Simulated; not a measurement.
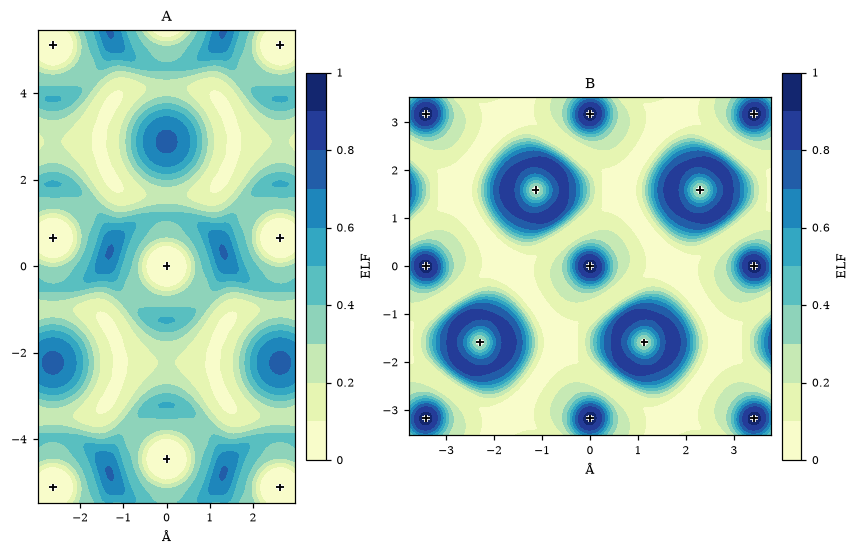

The electron localisation function of 2 systems, each on a plane through atoms (crosses mark nuclei in the plane).

Level of theory: Kohn-Sham DFT of a periodic cell, HSE06 form with a typed share of exact exchange, built-in PAW.

System 1: CuO, the (101̄) plane of the conventional cell. Space group C2/c; computed pressure about 2 GPa in this cell.

```
Cu O
1.0
     4.68370    0.00000    0.00000
     0.00000    3.42260    0.00000
    -0.85003    0.00000    5.05787
Cu O
4 4
Direct
  0.25000 0.75000 0.50000
  0.75000 0.25000 0.50000
  0.25000 0.25000 0.00000
  0.75000 0.75000 0.00000
  0.00000 0.58160 0.75000
  0.50000 0.08160 0.75000
  0.00000 0.41840 0.25000
  0.50000 0.91840 0.25000
```

System 2: Ge, the (010) plane of the conventional cell. Space group Fmmm; a cell that goes back to a database of computed crystals (as listed there, or changed since), not necessarily the ambient phase; computed pressure about −5 GPa in this cell.

```xyz
16
Lattice="5.2610 0.0000 0.0000 0.0000 5.7715 0.0000 0.0000 0.0000 10.2313" Properties=species:S:1:pos:R:3 pbc="T T T"
Ge    2.6305    1.3072    0.0000
Ge    0.0000    4.1929    0.0000
Ge    0.0000    1.3072    5.1157
Ge    2.6305    4.1929    5.1157
Ge    0.0000    1.5786    0.0000
Ge    2.6305    4.4643    0.0000
Ge    2.6305    1.5786    5.1157
Ge    0.0000    4.4643    5.1157
Ge    0.0000    0.0000    2.2318
Ge    2.6305    2.8857    2.2318
Ge    2.6305    0.0000    7.3474
Ge    0.0000    2.8857    7.3474
Ge    2.6305    0.0000    2.8839
Ge    0.0000    2.8857    2.8839
Ge    0.0000    0.0000    7.9996
Ge    2.6305    2.8857    7.9996
```

Question: Match each panel to its system.

Answer: Panel A is system 2, Ge: the plane holds Ge. Ge–Ge (2.71 Å): the ELF peaks at about 0.70 between the atoms. Panel B is system 1, CuO: the plane holds Cu and O. Cu–O (1.95 Å): the ELF peaks at about 0.85 in the valence shell of O, 0.6 Å from its nucleus, and is about 0.20 at the midpoint (no shared electron pair shows on this line).

Of two timed runs behind this (inputs of 4 atoms), the shorter needed 28 s of wall time and the longer 83 s, on 2 threads of Intel Xeon at 2.7 GHz. Launch command: `dft run input.yaml --threads 2 --pin off --max-ram 5632MiB --backend cpu --events-out ev --progress --plain --runs-dir out`. The hosts were shared, so the times are rough. The program was a development build.
